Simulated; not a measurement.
## Run report: FeNi, band-structure calculation

FeNi (2 atoms in the cell), computed with DFT PBEsol, scalar-relativistic, plane waves, PAW, spin-polarised.

The structure derives from an entry of the Crystallography Open Database. Figures and captions count atoms from 1; the log counts them from 0 in places.

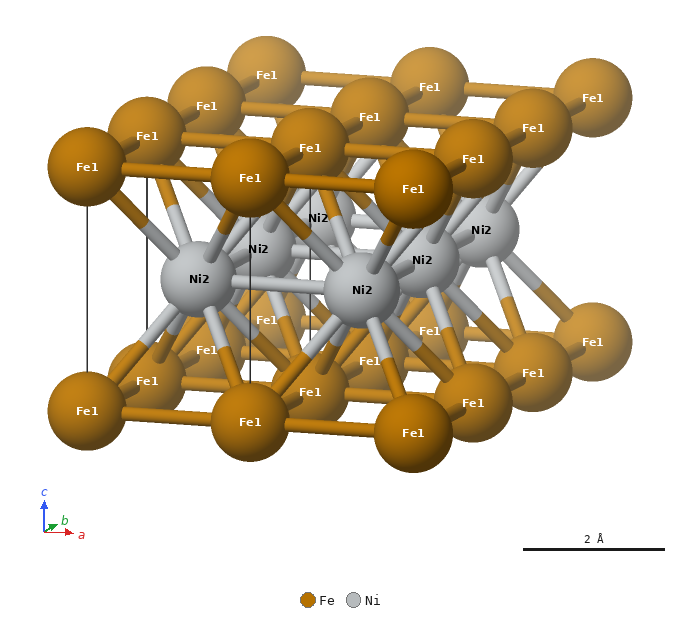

Figure 1. The structure as given in the input (ball-and-stick view of the cell of the calculation, repeated 2 × 3 × 1, seen slightly off an axis; atoms are numbered from 1 in the order of the input). An atom can appear more than once, as a periodic image. Near neighbours in the periodic cell (some may lie outside the picture): Fe has 4 Fe at 2.47 Å and 8 Ni at 2.48 Å; Ni has 8 Fe at 2.48 Å and 4 Ni at 2.47 Å.

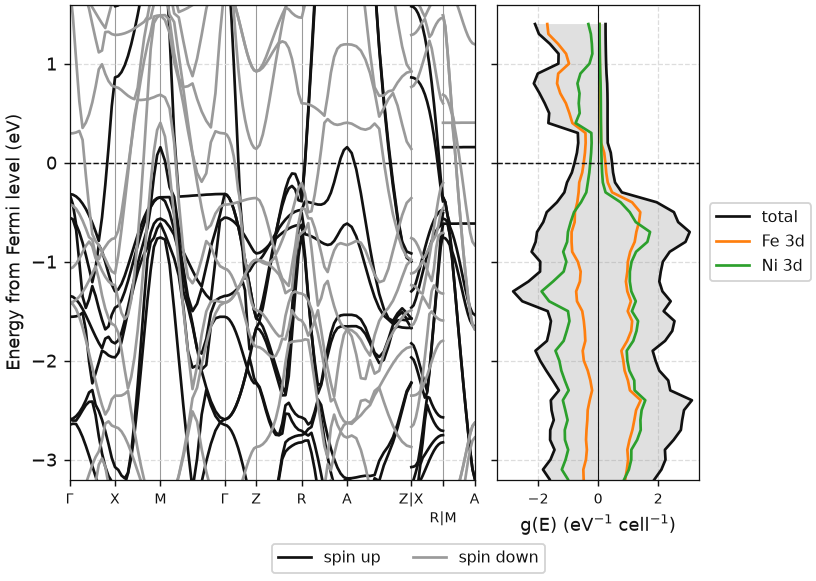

Figure 2. Band structure along Γ–X–M–Γ–Z–R–A–Z|X–R|M–A and density of states (projected on Löwdin-orthogonalised atomic shells), with energies from the Fermi level. Bands cross the Fermi level: a metal at this level of theory.

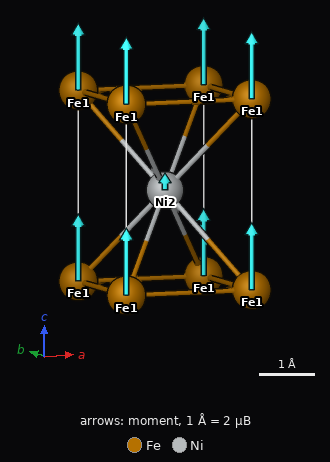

Figure 3. Magnetic moments of the sites as teal arrows (ball-and-stick view of the cell of the calculation, seen slightly off an axis; atoms are numbered from 1 in the order of the input); small moments hardly show. The run is collinear, so the axis drawn is arbitrary. Site moments: Fe1 (2.54 μB); Ni2 (0.68 μB). They are counted near the atoms and needn't add up to the moment of the cell.

These pictures come from the run below.

### Input
```yaml
crystal:
  lattice:
    - [2.4680683095, 0.0, 0.0]
    - [0.0, 2.4680683095, 0.0]
    - [0.0, 0.0, 3.5330533138]
  atoms:
    - { symbol: Fe, position: [0.0, 0.0, 0.0], spin: 2.79 }
    - { symbol: Ni, position: [0.5, 0.5, 0.5], spin: 0.75 }
basis:
  ecutwfc: 420
kpoints:
  mp_grid: { grid: [16, 16, 12] }
  band_path:
    path:
      - [[0.0, 0.0, 0.0], [0.0, 0.5, 0.0], [0.5, 0.5, 0.0], [0.0, 0.0, 0.0], [0.0, 0.0, 0.5], [0.0, 0.5, 0.5], [0.5, 0.5, 0.5], [0.0, 0.0, 0.5]]
      - [[0.0, 0.5, 0.0], [0.0, 0.5, 0.5]]
      - [[0.5, 0.5, 0.0], [0.5, 0.5, 0.5]]
    npoints: 14
hamiltonian:
  xc: pbesol
scf:
  occupations: { method: gaussian, width: 0.1 }
  n_extra_bands: 6
output:
  forces: true
  stress: true
  eigenvalues: true
  populations: true
  dos: { projected: true, de: 0.02, nscf_kmesh: { grid: [24, 24, 18] } }
  bader: true
magnetization:
  spin_polarized: true
checkpoint:
  read: start.run
  write: ck
  compress: false
  write_wavefunctions: false
  write_every: 100000
```

Launched with:
```bash
dft run input.yaml --threads 1 --pin off --max-ram 2560MiB --backend cpu --events-out ev --progress --plain --runs-dir out
```

### Output
```
Warning: checkpoint.read: spin seed differs: saved 18cc63e6777c…, current df02b138cc7d…; the loaded state replaces the seed-built initial guess (but the starting_ns of a DFT+U solve that opens without the state's occupation matrices), so the run may converge into the producing seed's basin, or, where the symmetry group that follows from this deck's starting moments and starting_ns does not hold the saved magnetisation, lose that magnetisation at its first build. Where atoms have moved since the state was saved, this difference can also decide whether moments are moved with them. A self-consistent run of this deck without the state starts from its starting moments and, under a DFT+U term, its starting_ns
scf.n_extra_bands = 6 over 17 filled bands (N_el = 34.0): the run solves 23 bands
Engine: dft, aarch64-unknown-linux-gnu
Pseudopotentials: kind: paw
Pseudopotential: Fe, paw, valence charge 16, recommended cutoff 420 eV (normal), Fe.paw
Pseudopotential: Ni, paw, valence charge 18, recommended cutoff 420 eV (normal), Ni.paw
Functional definition: PBEsol
  exchange = pbesol_x
  correlation = pbesol_c
Crystal: 2 atoms, lattice volume = 21.521 Å³
Basis set: ecut = 420 eV, 403 PW (Γ), exchange–correlation on 36×36×48 points (8 copies of the dense FFT grid, shifted against one another)
Bands: 23, of which v1, the nominal top of the filled ones, is band 17 counted from 1 (16 counted from 0)
Symmetry: 16 space group operations
Space group: P4/mmm (ITA 123), of the structure as read, at distance tolerance 2.8e-5 Å
Magnetic group: BNS 123.339 (UNI 999), of the structure as read, at distance tolerance 2.8e-5 Å
k-points: 315 of 3072
Non-local potential: Fe, projectors of the file, l = 0: 3, l = 1: 2, l = 2: 3, l = 3: 1
Non-local potential: Ni, projectors of the file, l = 0: 3, l = 1: 2, l = 2: 3, l = 3: 1
PAW form: soft (Blöchl's): semilocal exchange-correlation on the pseudo side does not see the compensation charge
PAW frozen core: Fe, regenerated for the run's functional, and the local potential with it (the file was generated under x = pbe(κ = 0.804, μ = 0.2195149727645171), c = pbe(β = 0.06672455060314922))
PAW frozen core: Ni, regenerated for the run's functional, and the local potential with it (the file was generated under x = pbe(κ = 0.804, μ = 0.2195149727645171), c = pbe(β = 0.06672455060314922))
PAW one-centre angular grid: Fe, 590 points (default); XC on 64 Gauss nodes
PAW one-centre angular grid: Ni, 590 points (default); XC on 64 Gauss nodes
Initial density: read from a saved state, or passed on in memory by an earlier SCF of this step, an earlier step, the calling program or the single point that the run made first
Stability of the state it starts from, as read at its close in the collinear treatment: not read negative (Ritz values of 1 − χ₀K, real part plus size of imaginary part, from 0.41 to 1.2, by its mixing steps under the symmetry group of the SCF that read it); its run was given moments
Starting moments: Σ|m| = 3.54 μB on 2 of 2 sites; this step starts from the density that it was given
Initial wavefunctions: pseudopotential atomic-orbital guess
Functional: x = pbesol(κ = 0.804, μ = 0.12345679012345678), c = pbesol(β = 0.046)
iter 1 solved again at ethr=1.42e-9 eV; its pass at ethr=3.10e-3 eV (dr2=4.82e-7 eV) is discarded
SCF iter   1: F=—  HF=-10253.936179 eV  |F-HF|=—  |Δ(HF+E_count)|=         —  Δρ=4.83e-7 (↑3.05e-7 ↓4.83e-7)  dr2=7.19e-11  dr2_m=5.78e-12  M=3.153 μB ∫|m|=3.391 μB  β_m=0.30  ethr=1.42e-9  ⟨swp⟩=4.3  Hψ=105669  notcnv=0
preconditioner: auto → none  [metal: Δε(μ)=0.005 eV  Ē_g=9.646 eV  σ=0.100 eV  W_gap=0.03  n_scr=6 (ndim 8)  ℏωp=34.0 eV  f_vac=0.000  D(μ)=1.42/eV (n_scr^D=14)]
SCF iter   2: F=-10253.936179 eV  HF=-10253.936179 eV  |F-HF|=6.11e-10  |Δ(HF+E_count)|=   3.49e-9  Δρ=1.26e-6 (↑5.96e-7 ↓1.26e-6)  dr2=6.21e-10  dr2_m=2.31e-11  M=3.153 μB ∫|m|=3.391 μB  ethr=1.00e-12  ⟨swp⟩=5.1  Hψ=44418  notcnv=0
SCF 1 converged in 2 iterations: F = -10253.936179 eV  dr2 = 6.21e-10
  greatest PAW one-centre occupation: 1.002 electrons in one spin orbital (limit 2), on the Fe atom at site 0 (counted from 0), in its partial waves of l = 1
NSCF: frozen V_eff on 129 k-points
NSCF: frozen V_eff on 910 k-points
SCF converged after 2 iterations
Magnetization: 3.1530 μB (18.5765 up, 15.4235 down)
Absolute magnetization: 3.3918 μB (∫|ρ↑−ρ↓|, with the PAW one-centre terms)
Spin contamination: 0.0665 ħ² per cell (⟨S²⟩ above its minimum at these occupations)
Per-site moments (μB) at R_I (Å): [(2.5361154204274405, 1.01807817766875), (0.6797684356340806, 1.01807817766875)]
Free energy (F): -10253.936179 eV
Harris-Foulkes:  -10253.936179 eV  (|F-HF|=6.11e-10)
Internal energy: -10253.929092 eV  (E = F + TS)
E sigma→0 (E₀):  -10253.932636 eV
Entropy (-TS):   -0.007088 eV (-3.544 meV/atom)
Fermi energy:    19.078680 eV
--- Per-component energies (eV) ---
  E_band       = -474.714287
  E_kinetic    = 634.002423
  E_local      = -5434.465495  (includes V_loc(G=0)·N_el)
  E_nonlocal   = 855.426175
  E_hartree    = 2275.321056
  E_xc         = -202.313059
  E_vxc        = -261.709911  (∫ρ·V_xc dr)
  E_paw        = -2928.793049  (= ΣΔE_a)
  E_vpaw       = -818.611937  (= ΣTr[D̂ρ^β])
  E_aug_tail   = 0.001340  (compensation charges beyond the density's cutoff)
  E_ewald      = -5453.484973
  E_core_change = 0.376491  (= ΣΔE_core)
  E_smearing   = -0.007088  (= −TS)
  E_closure    = -0.000000  (closes the sum)
  Σ components = -10253.936179   (vs F -10253.936179, Δ=0.00e0)
--- Forces (eV/Å), atoms counted from 1 ---
  atom   1  Fe    -0.00000000    -0.00000000     0.00000000
  atom   2  Ni     0.00000000     0.00000000     0.00000000
  max |Σ_I F_I| component: 4.73e-30 eV/Å
--- Stress (GPa, compression-positive) ---
        0.004508       0.000000       0.000000
        0.000000       0.004508       0.000000
        0.000000       0.000000       0.001054
  P = ⅓ Tr σ = 0.0034 GPa (0.034 kbar)
--- Band table (eV; the first three rows and the last of 630) ---
  k-point 0 ↑: bands = ["-84.4167", "-69.0151", "-44.9636", "-44.8613", "-44.8613", "-35.3024", "-34.9810", "-34.9810", "9.8360", "13.7353", "14.4545", "16.4305", "16.4860", "16.4860", "17.5213", "17.7323", "18.5239", "18.7621", "18.7621", "21.2489", "28.5507", "34.0850", "34.0850"]
  k-point 1 ↑: bands = ["-84.4167", "-69.0151", "-44.9636", "-44.8613", "-44.8613", "-35.3030", "-34.9811", "-34.9811", "9.9279", "13.7507", "14.4849", "16.3933", "16.5153", "16.5153", "17.4859", "17.7452", "18.5101", "18.7092", "18.7092", "20.8039", "29.1349", "34.2308", "34.2308"]
  k-point 2 ↑: bands = ["-84.4167", "-69.0151", "-44.9635", "-44.8612", "-44.8612", "-35.3045", "-34.9812", "-34.9812", "10.2005", "13.7832", "14.5747", "16.2849", "16.6025", "16.6025", "17.3841", "17.7830", "18.4697", "18.5585", "18.5585", "19.7838", "30.5786", "34.6590", "34.6590"]
  k-point 314 ↓: bands = ["-83.4830", "-66.0147", "-44.1023", "-44.1023", "-44.0467", "-32.4229", "-32.4229", "-32.2901", "15.5063", "16.3021", "16.4499", "16.4499", "17.3964", "17.3964", "18.2460", "19.4826", "20.2748", "21.6698", "27.6935", "27.6935", "27.7393", "27.7393", "29.6040"]
--- Löwdin populations: 2 sites ---
  site symbol       q [e]    m [muB]
     0     Fe     15.7924     2.5907
     1     Ni     17.7568     0.6634
  spilling = 0.013257 (of n_electrons = 34.000000)
--- Bader charges: 2 sites ---
  site symbol  charge [e]  shift [e]    m [muB]
     0     Fe      0.2407     0.0008     2.5487
     1     Ni     -0.2407     0.0008     0.6044
  estimated error of the sums over rays = 6.0e-4 e
```

### File populations.tsv
```
# site	symbol	l	j	q_up	q_dn
# orbitals = lowdin
# n_electrons = 34.000000
# spilling = 0.013257
0	Fe	0_3S	-	0.993140	0.993628
0	Fe	0_4S	-	0.464078	0.484922
0	Fe	1_3P	-	2.998480	2.998033
0	Fe	2_3D	-	4.735867	2.124280
1	Ni	0_3S	-	0.997466	0.997467
1	Ni	0_4S	-	0.451063	0.493936
1	Ni	1_3P	-	2.998955	2.998744
1	Ni	2_3D	-	4.762637	4.056571
```

### Summary

| quantity | value |
| --- | --- |
| outcome | converged |
| space group (tolerance 0.01 Å) | P4/mmm (123) |
| electrons treated | 34 |
| free energy | −10253.9362 eV |
| Fermi energy | 19.079 eV |
| gap on the k-point mesh | none (metallic) |
| net moment of the cell | 3.15 μB |
| integrated absolute moment | 3.39 μB |
| pressure | 0.00 GPa |
| largest force (length of the vector) | under 0.001 eV/Å |
| hardware | 1 thread of Arm Neoverse V2, 112 GiB of memory available, shared host |
| wall time | 52 s |
| peak memory | 0.61 GiB |

### Remarks

Warnings of the run: the state was not tested for a lower one.
